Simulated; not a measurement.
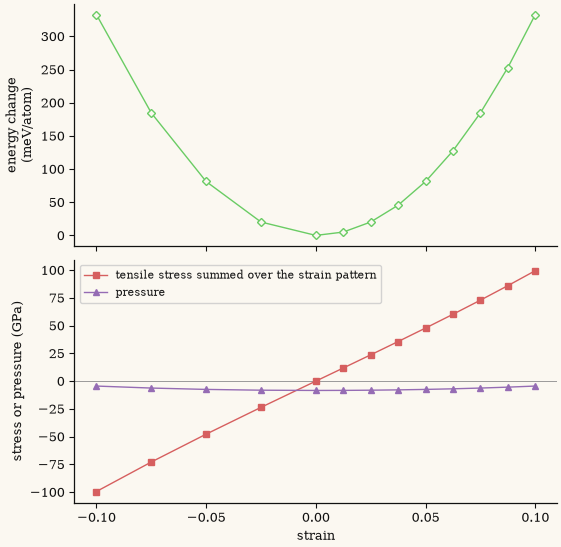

The picture above shows the energy change, tensile stress summed over the strain pattern and pressure against strain for HfO₂, space group Fm-3m (No. 225).

Cell as given: a = 3.617 Å, b = 3.617 Å, c = 3.617 Å, α = 60.00°, β = 60.00°, γ = 60.00°; 3 atoms.

Computed with an electronic-structure code: homogeneous strain of a crystal along one Voigt pattern with engineering shear, fractional coordinates fixed, by plane-wave density functional theory with PAW datasets, free energies less that of the undisturbed cell, pressure positive in compression; scalar-relativistic. Level: r2SCAN, no spin polarisation.

```tsv
setting	value
wave cutoff	500 eV
k mesh	8×8×8
occupations	Gaussian
smearing width	0.05 eV
k shift	(0, 0, 0) (mesh steps)
start	as given
strain pattern	(1, -1, 0, 0, 0, 0) (xx yy zz yz xz xy with engineering shear)
```

The points at strain −0.075, −0.025, 0.05 and 0.1 follow from computed ones by symmetry.

The numbers behind the figure:

```csv
strain,energy change (meV/atom),tensile stress summed over the strain pattern (GPa),pressure (GPa)
-0.1000,333,-99,-4.464
-0.0750,185,-73,-6.270
-0.0500,81,-48,-7.491
-0.0250,20,-24,-8.195
0.0000,0,0,-8.425
0.0125,5,12,-8.368
0.0250,20,24,-8.195
0.0375,46,36,-7.904
0.0500,81,48,-7.491
0.0625,128,60,-6.948
0.0750,185,73,-6.270
0.0875,253,86,-5.445
0.1000,333,99,-4.464
```

Limits of the calculation: reference crystal is not relaxed.

Run times: 9 of the runs behind this (r2SCAN single point; inputs of 3 atoms) took 4 to 5.9 s of wall time each (median 4.9 s), on one thread of Arm Neoverse V1 or Intel Xeon 6975P-C (Granite Rapids). Launch command: `dft run input.yaml --threads 1 --pin off --max-ram 2560MiB --backend cpu --events-out ev --progress --plain --runs-dir out`. The hosts were shared, and the program was a development build.
